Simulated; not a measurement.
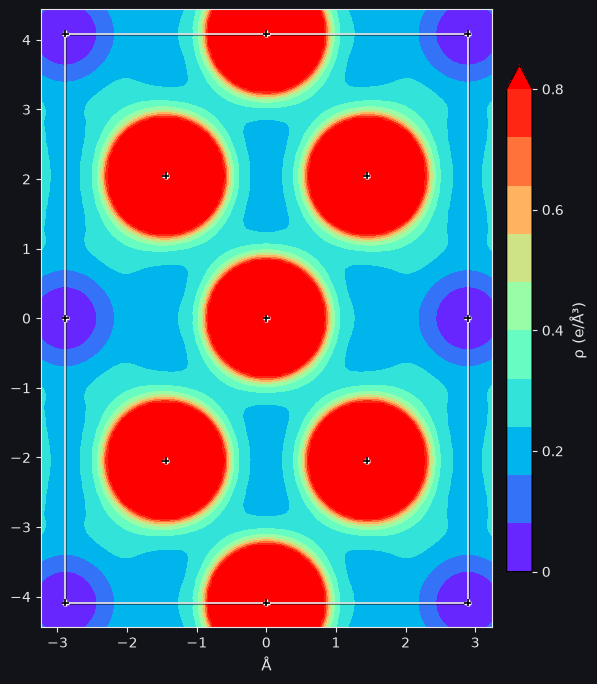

The valence charge density (pseudo) on a plane through atoms (crosses mark nuclei in the plane).

These are results of an electronic-structure code, DFT r2SCAN, scalar-relativistic, plane waves, PAW, not measurements.

Candidates:
A. AlCu3, a = 5.78 Å, b = 5.78 Å, c = 5.78 Å, α = 90.00°, β = 90.00°, γ = 90.00°. Space group Fm-3m; a cell that goes back to a database of computed crystals (as listed there, or changed since), not necessarily the ambient phase; computed without spin polarisation.
B. Al3GaN4, a = 4.40 Å, b = 4.40 Å, c = 4.40 Å, α = 90.00°, β = 90.00°, γ = 90.00°. Space group P-43m; a cell that goes back to a database of computed crystals (as listed there, or changed since), not necessarily the ambient phase.
C. AlN, a = 4.37 Å, b = 4.37 Å, c = 4.37 Å, α = 90.00°, β = 90.00°, γ = 90.00°. Space group F-43m; a cell that goes back to a database of computed crystals (as listed there, or changed since), not necessarily the ambient phase.

**Which system is this?**

Candidate A: AlCu3 on the (110) plane of the conventional cell, which holds Al and Cu. Al–Cu (2.50 Å): ρ at the midpoint is about 0.28 e/Å³. Cu–Cu (2.50 Å): ρ is about 0.29 e/Å³ halfway.

Run times: 3 timed runs behind this (r2SCAN single point; inputs of 4 to 8 atoms) needed 17 to 28 s of wall time each, on 1 to 2 threads of Intel Xeon at 2.5 GHz (Skylake/Cascade Lake). Launch command of the longest: `dft run input.yaml --threads 2 --pin off --max-ram 5120MiB --backend cpu --events-out ev --progress --plain --runs-dir out`. The hosts were shared, and the program was a development build.
